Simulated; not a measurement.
Crystal: Sc, coordinates from a relaxation with DFT PBE, scalar-relativistic, plane waves, PAW; the starting structure was generated, so it need not be a known form of this composition.

```xyz
2
Lattice="3.3189 0.0000 0.0000 -1.6595 2.8743 0.0000 0.0000 0.0000 5.1641" Properties=species:S:1:pos:R:3 pbc="T T T"
Sc    0.0000    1.9162    3.8730
Sc    1.6595    0.9581    1.2910
```

What does its first Brillouin zone look like, and which path through it is standard?

It has a primitive hexagonal lattice (hP; extended symbol hP2). The zone is a hexagonal prism in its combinatorial type: 8 faces (6 with 4 edges, 2 with 6 edges), 18 edges, 12 vertices. Path: Γ–M–K–Γ–A–L–H–A | L–M | H–K.

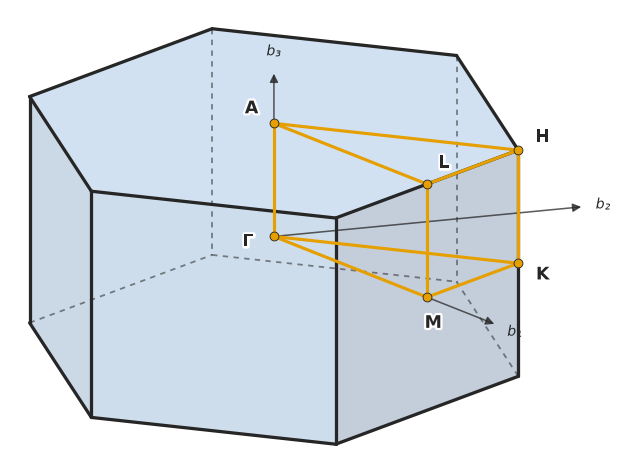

Labels and path follow the convention of Hinuma et al. (2017), as computed by seekpath; the arrows show the directions of the reciprocal primitive vectors b₁, b₂, b₃, in which coordinates are given; lengths include the factor 2π.

| point | k₁ | k₂ | k₃ | length of k (1/Å) |
| --- | --- | --- | --- | --- |
| Γ | 0 | 0 | 0 | 0.000 |
| A | 0 | 0 | 1/2 | 0.608 |
| K | 1/3 | 1/3 | 0 | 1.262 |
| H | 1/3 | 1/3 | 1/2 | 1.401 |
| M | 1/2 | 0 | 0 | 1.093 |
| L | 1/2 | 0 | 1/2 | 1.251 |

Run time: a run of the PBE cell relaxation behind this (2 atoms in its input) took 25 s (wall time) on one thread of Arm Neoverse V2. Command: `dft run input.yaml --threads 1 --pin off --max-ram 2560MiB --backend cpu --events-out ev --progress --plain --runs-dir out`. The host was shared with other jobs. The program was a development build.
